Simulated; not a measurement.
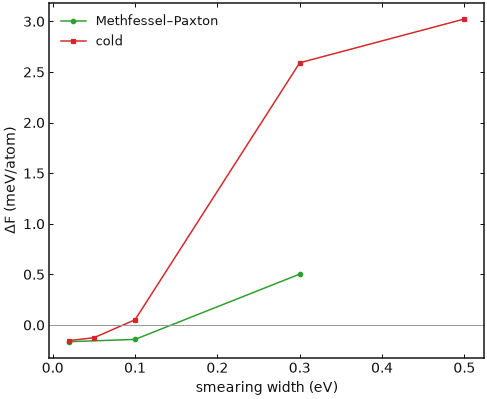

Free energy against smearing width for several smearing schemes.
- system: Hf3N2 (R3m, 5 atoms in the cell)
- method: DFT r2SCAN, scalar-relativistic, plane waves, PAW; cutoff 500 eV, 12×12×12 k-mesh
ΔF is counted from the tetrahedron result.

Question: How far does each scheme shift the free energy at its largest width?

Answer: Methfessel–Paxton smearing: within 1 meV/atom of zero at 0.3 eV. Cold smearing: 3 meV/atom at 0.5 eV.

Cost: 9 timed runs behind this (r2SCAN single point; inputs of 5 atoms) took 77 to 82 s of wall time each (median 79 s), on one thread of Intel Xeon 6975P-C (Granite Rapids). The hosts were shared, and the program was a development build.
